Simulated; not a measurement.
## Electronic structure of C26N (cell with a defect) in real space

Input file:

```
crystal:
  lattice:
    - [4.933065567, -4.2721600996, 0.0]
    - [-6.1663319588, -2.1360800497, 0.0]
    - [0.0, 0.0, -8.4654494173]
  atoms:
    - { symbol: "N", position: [0.5714285714, 0.8571428571, 0.75] }
    - { symbol: C, position: [0.1428571429, 0.7142857143, 0.75] }
    - { symbol: C, position: [0.7142857143, 0.5714285714, 0.75] }
    - { symbol: C, position: [0.2857142857, 0.4285714286, 0.75] }
    - { symbol: C, position: [0.8571428571, 0.2857142857, 0.75] }
    - { symbol: C, position: [0.4285714286, 0.1428571429, 0.75] }
    - { symbol: C, position: [0.0, 0.0, 0.75] }
    - { symbol: C, position: [0.5714285714, 0.8571428571, 0.25] }
    - { symbol: C, position: [0.1428571429, 0.7142857143, 0.25] }
    - { symbol: C, position: [0.7142857143, 0.5714285714, 0.25] }
    - { symbol: C, position: [0.2857142857, 0.4285714286, 0.25] }
    - { symbol: C, position: [0.8571428571, 0.2857142857, 0.25] }
    - { symbol: C, position: [0.4285714286, 0.1428571429, 0.25] }
    - { symbol: C, position: [0.0, 0.0, 0.25] }
    - { symbol: C, position: [0.3333333333, 0.6666666667, 0.75] }
    - { symbol: C, position: [0.9047619048, 0.5238095238, 0.75] }
    - { symbol: C, position: [0.4761904762, 0.380952381, 0.75] }
    - { symbol: C, position: [0.0476190476, 0.2380952381, 0.75] }
    - { symbol: C, position: [0.619047619, 0.0952380952, 0.75] }
    - { symbol: C, position: [0.1904761905, 0.9523809524, 0.75] }
    - { symbol: C, position: [0.5238095238, 0.619047619, 0.25] }
    - { symbol: C, position: [0.0952380952, 0.4761904762, 0.25] }
    - { symbol: C, position: [0.6666666667, 0.3333333333, 0.25] }
    - { symbol: C, position: [0.2380952381, 0.1904761905, 0.25] }
    - { symbol: C, position: [0.8095238095, 0.0476190476, 0.25] }
    - { symbol: C, position: [0.380952381, 0.9047619048, 0.25] }
    - { symbol: C, position: [0.9523809524, 0.7619047619, 0.25] }
basis:
  ecutwfc: 420
  xc_grid: 2
kpoints:
  mp_grid: { grid: [4, 4, 3], shift: [0.0, 0.0, 0.0] }
hamiltonian:
  xc: pbe
scf:
  occupations: { method: gaussian, width: 0.1 }
output:
  forces: true
  stress: false
  eigenvalues: true
  write_density: true
  write_potential: true
  elf: true
  volumetric_format: npy
relax:
  adjacent_minimum: "off"
  f_tol: 0.02
  max_steps: 60
```

Run with:

```sh
dft run input.yaml --threads 4 --pin off --max-ram 10240MiB --backend cpu --events-out ev --progress --plain --runs-dir out
```

The fields are those of the run's last geometry, not of the input's.

Computed without spin polarisation.

These are results of DFT PBE, scalar-relativistic, plane waves, PAW, not measurements.

The density is the valence pseudo-density of a PAW calculation; it isn't the true density close to the nuclei.

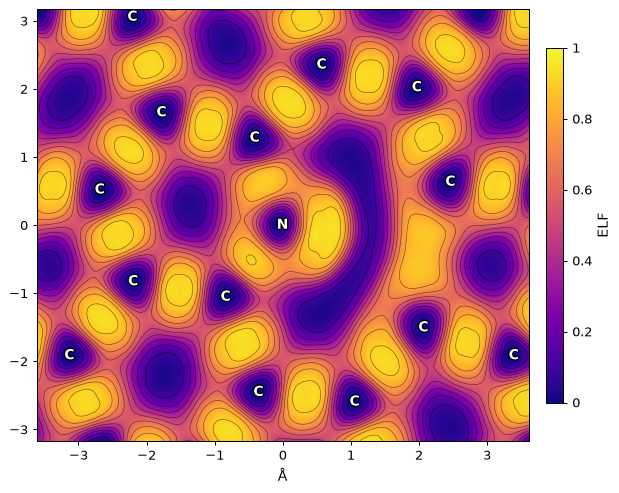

Figure 1. ELF on the (001) plane of the calculation cell.

Q: Read the bonding off the picture.

A: Atoms in the plane: N and C. C–N (1.35 Å): the ELF peaks at about 0.90 between the atoms. C–C (1.38 Å): the ELF peaks at about 0.95 between the atoms. C–C (1.42 Å): the ELF peaks at about 0.95 between the atoms. C–C (1.47 Å): the ELF peaks at about 0.95 between the atoms.

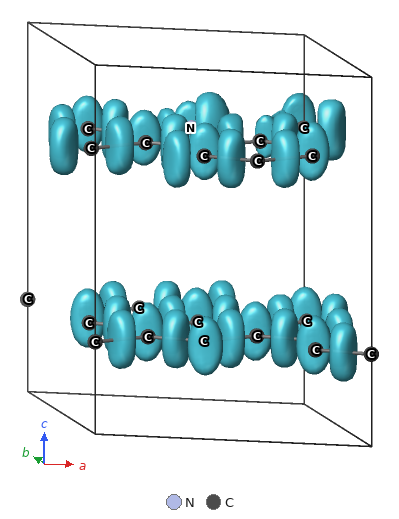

Figure 2. Isosurface of the ELF at 0.8 (cyan), seen slightly off an axis. Core shells and regions of very low density are left out. Sticks mark near contacts.

Q: What do the ELF domains correspond to?

A: The ELF exceeds this value in 37 regions between bonded C–C atoms, two regions between bonded C–N atoms, one lobe on N, pointing away from the bonds (lone pairs) and one pocket between the atoms, centred on no nucleus (multi-centre or interstitial), counted in one cell of 27 atoms. Any copies at cell faces, edges or corners count once.

Q: Metal or insulator at this level of theory?

A: It has no gap at the Fermi level in this calculation.

Time and hardware: a run of the PBE relaxation behind this (27 atoms in its input) needed 1.8 min of wall time on 4 threads of Arm Neoverse V1, with a peak memory of 1 GiB. The host was shared, and the program was a development build.
